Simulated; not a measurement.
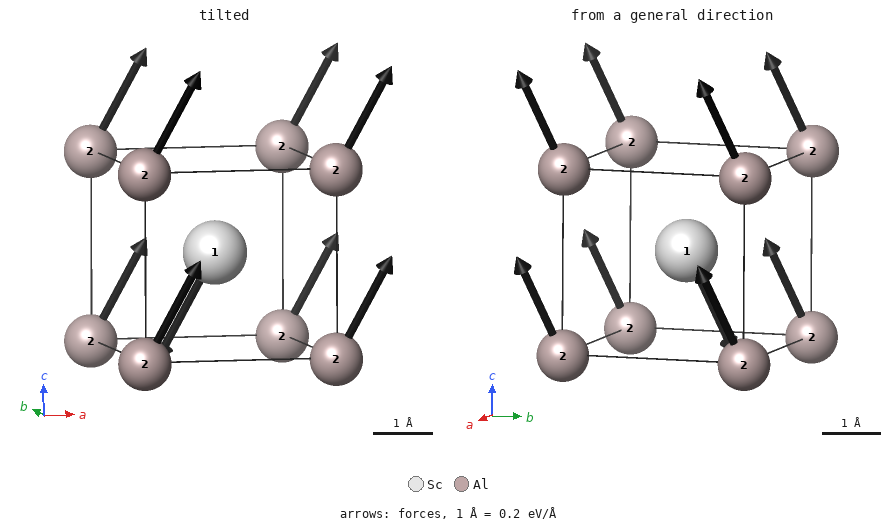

Crystal structure, spheres-only style, seen slightly off an axis and from a general direction. The box is the simulation cell; atoms on or close to its faces, edges and corners are drawn wherever they repeat. The arrows are the computed forces on the atoms.

System: ScAl. The calculation: unnamed code, DFT PBE, scalar-relativistic, plane waves, PAW, with plane waves up to 420 eV, k-points on a 12×12×12 grid, Gaussian smearing of 0.1 eV, no spin polarisation.

Is the structure at rest?

Answer. No. The atoms still feel forces of up to about 0.33 eV/Å, far above a usual threshold of 0.01 to 0.03 eV/Å.

Which atom carries the strongest force?

Answer. Sc1 and Al2, about 0.33 eV/Å.

Its origin is a structure listed in the Materials Project. The cell was then strained or its atoms displaced on purpose. It went into a calculation with the program.

Run time: the PBE single point behind this (2 atoms in its input) took 31 s of wall time on one thread (processor not recorded). The program was a development build.
